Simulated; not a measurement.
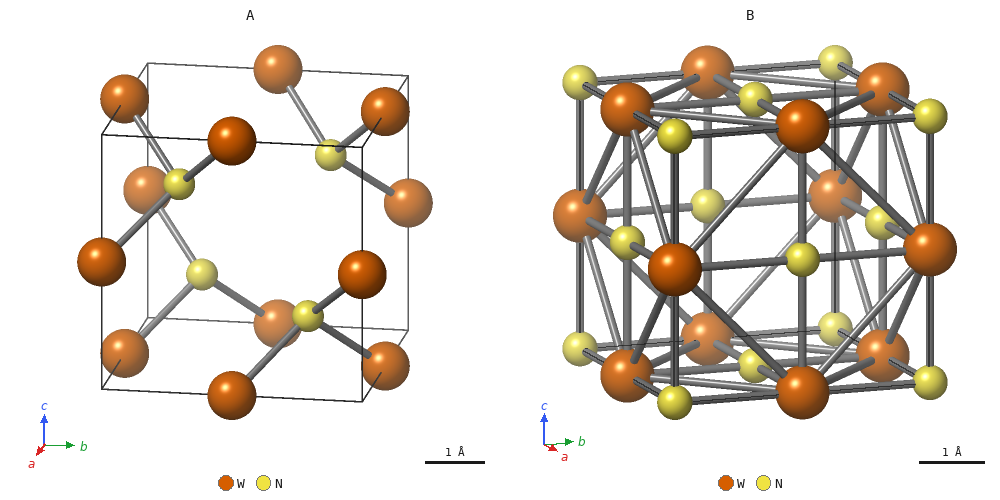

Two structures of W3N4, each relaxed to rest (conventional cells in solid outline, small ones repeated, not to one scale). Method: DFT PBE, scalar-relativistic, plane waves, PAW, without spin polarisation.

What are A and B?

Answer. A: 7 atoms a cell on a primitive cubic lattice, P-43m. B: 7 atoms a cell on a primitive cubic lattice, Pm-3m.

What is the energy order of the two?

Answer. B is lower, by 127 meV/atom at this level of theory (energies at zero smearing). Volumes: A 13.3, B 10.7 Å³/atom.

One or both may be structure types tried for this composition rather than known phases.

Of two timed runs behind this (PBE cell relaxation), the shorter needed 69 s of wall time and the longer 76 s, on one thread of Arm Neoverse N1 or Intel Xeon Platinum 8259CL (Skylake/Cascade Lake). Shared hosts; development build.
